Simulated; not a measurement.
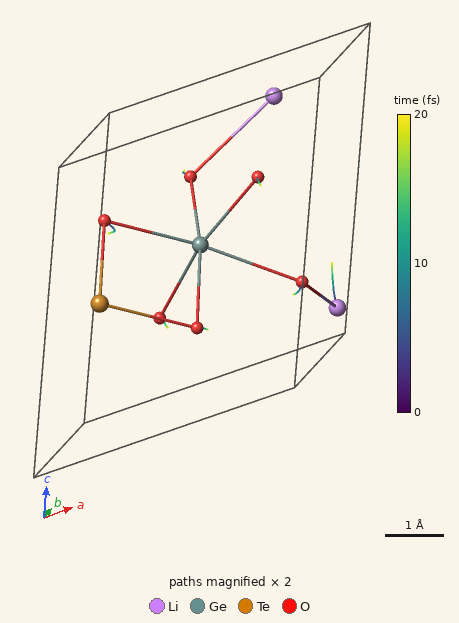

First-principles dynamics of a 10-atom cell of Li2GeTeO6 (set up in R3), 20 fs long. Lines trace each atom's path, coloured by time; spheres stand at the starting positions. The excursions are magnified 2 times. Seen slightly off an axis in the reduced simulation cell.

Method: DFT, PAW plane waves, PBEsol. Set-up: plane-wave cutoff 420 eV; k-point mesh 4 × 4 × 3; cold smearing 0.15 eV; Langevin thermostat (NVT); set temperature 900 K; time step 1 fs.

The input:
```yaml
crystal:
  lattice:
    - [2.5208054, 4.36616303, -3.0e-07]
    - [-2.5208054, 4.36616303, -3.0e-07]
    - [0.0, -2.91077502, 4.8219552]
  atoms:
    - { symbol: Li, position: [0.30167, 0.30167, 0.90501] }
    - { symbol: Li, position: [0.03233, 0.03233, 0.09699] }
    - { symbol: Ge, position: [0.50701, 0.50701, 0.52103] }
    - { symbol: Te, position: [0.82695, 0.82695, 0.48085] }
    - { symbol: O, position: [0.873, 0.617, 0.725] }
    - { symbol: O, position: [0.235, 0.873, 0.725] }
    - { symbol: O, position: [0.617, 0.235, 0.725] }
    - { symbol: O, position: [0.103, 0.455, 0.275] }
    - { symbol: O, position: [0.717, 0.103, 0.275] }
    - { symbol: O, position: [0.455, 0.717, 0.275] }
kpoints:
  mp_grid: { grid: [4, 4, 3] }
magnetization:
  spin_polarized: false
scf:
  occupations: { method: cold, width: 0.15 }
hamiltonian:
  pseudopotentials: { kind: paw }
  xc: pbesol
basis:
  ecutwfc: 420
md:
  timestep: 1.0
  n_steps: 20
  ensemble: nvt_langevin
  temperature: 900.0
  initial_velocities: maxwell_boltzmann
  seed: 753105
```

Command:
```bash
dft run input.yaml --threads 2 --pin off --max-ram 2560MiB --backend cpu --events-out ev --progress --plain --runs-dir out
```

### Describe the motion.

Root-mean-square distances from the starting positions over the second half, with the common drift of all atoms taken out: Li 0.24 Å, O 0.14 Å, Te 0.06 Å, Ge 0.03 Å. The run lasts only 20 fs, too short to tell vibration from diffusion.

The run took roughly 4 core-minutes on a shared host.
